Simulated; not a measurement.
Take the following structure.

```yaml
crystal:
  lattice:
    - [4.62420, 0.00000, 0.00000]
    - [0.00000, 4.62420, 0.00000]
    - [0.00000, 0.00000, 4.62420]
  atoms:
    - { symbol: Li, position: [0.00000, 0.00000, 0.00000] }
    - { symbol: Li, position: [0.00000, 0.50000, 0.50000] }
    - { symbol: Li, position: [0.50000, 0.00000, 0.50000] }
    - { symbol: Li, position: [0.50000, 0.50000, 0.00000] }
```

Question: Give a crystallographic description of this input.

Answer: The element is lithium. The structure has Fm-3m (No. 225) symmetry and a face-centred cubic lattice. The structure is of the kind named face-centred cubic (Cu type). The cell holds four atoms. About every Li there are twelve Li in a cuboctahedral arrangement at 3.27 Å. The bonds build a three-dimensional framework.

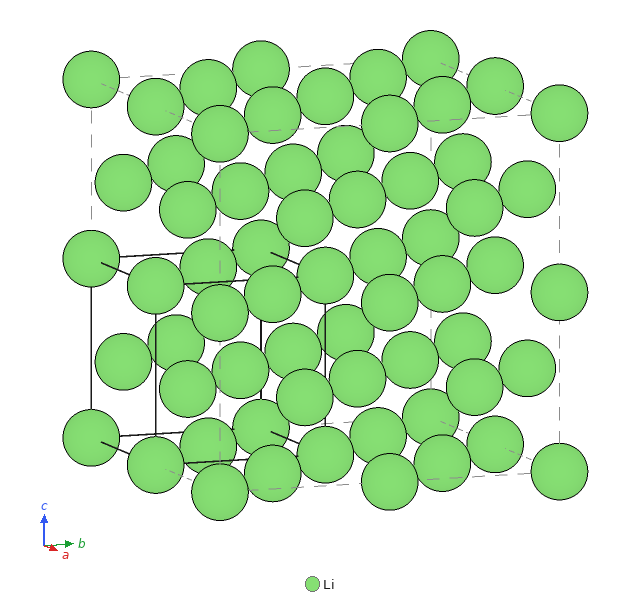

Spheres-only representation of a periodic structure, projected slightly off an axis. The structure is repeated 2×2×2 times; solid lines mark one conventional unit cell. Colours: lithium green.

The model was built from a structure as deposited in the Crystallography Open Database. The cell was then strained or its atoms displaced on purpose. It went into a calculation with the program.

The PBEsol single point behind this took 2.4 s on one thread of Arm Neoverse V1, with a peak memory of 0.28 GiB. Command: `dft run input.yaml --threads 1 --pin off --max-ram 2560MiB --backend cpu --events-out ev --progress --plain --runs-dir out`. The host was shared with other jobs. The program was a development build.
